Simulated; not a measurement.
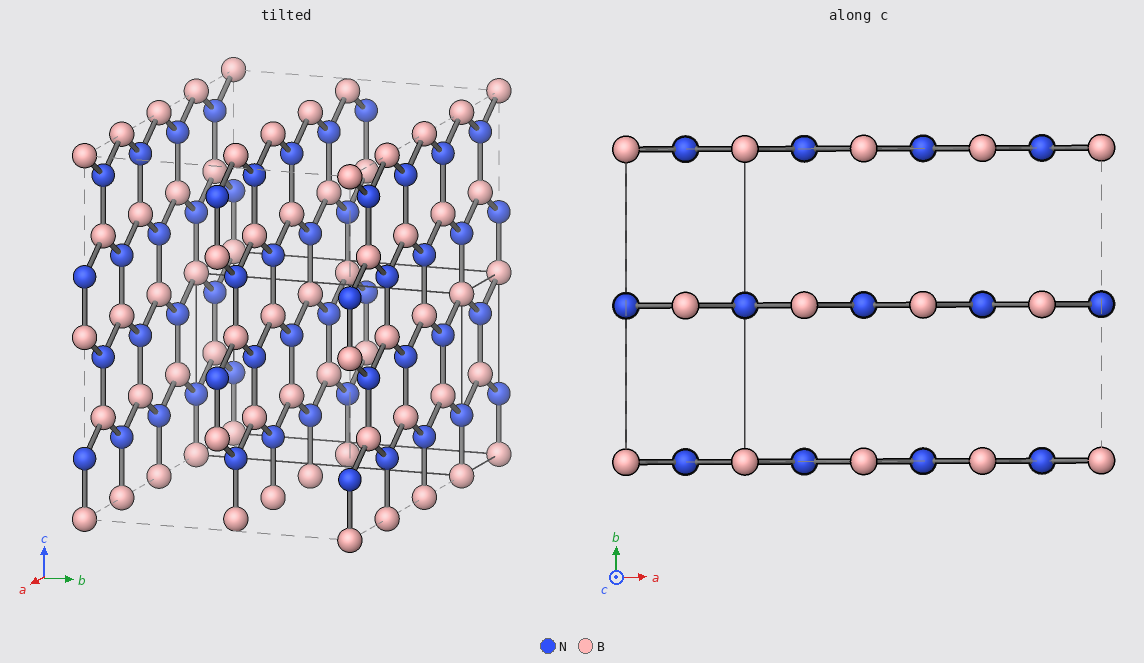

Shown here is a ball-and-stick view of the crystal, taken slightly off an axis and along the c axis. One drawn cell (a repeat of the simulation cell) is drawn solid; the view covers 4×1×2 cells. Cell: a = 2.502 Å, b = 6.586 Å, c = 4.327 Å, α = 90.00°, β = 90.00°, γ = 89.80°.

Characterise what is shown.

The structure is one of BN. Within 0.01 Å the space group is Fmm2 (No. 42), face-centred orthorhombic. It has 8 atoms to the cell (4 B, 4 N). Each N is bonded to three B in a trigonal planar arrangement at about 1.4 Å. B is surrounded by three N in a trigonal planar arrangement at about 1.4 Å. The contacts within bonding distance build BN layers parallel to (010).

The initial geometry was a structure listed in the Materials Project. Earlier steps of the study may have refined or changed the cell and positions. It went into a calculation with the program.

Run time: the run behind this (2 atoms in its input) took 50 s (wall time) on 4 threads of Arm Neoverse V1, with a peak memory of 0.37 GiB. The host was shared with other jobs. The program was a development build.
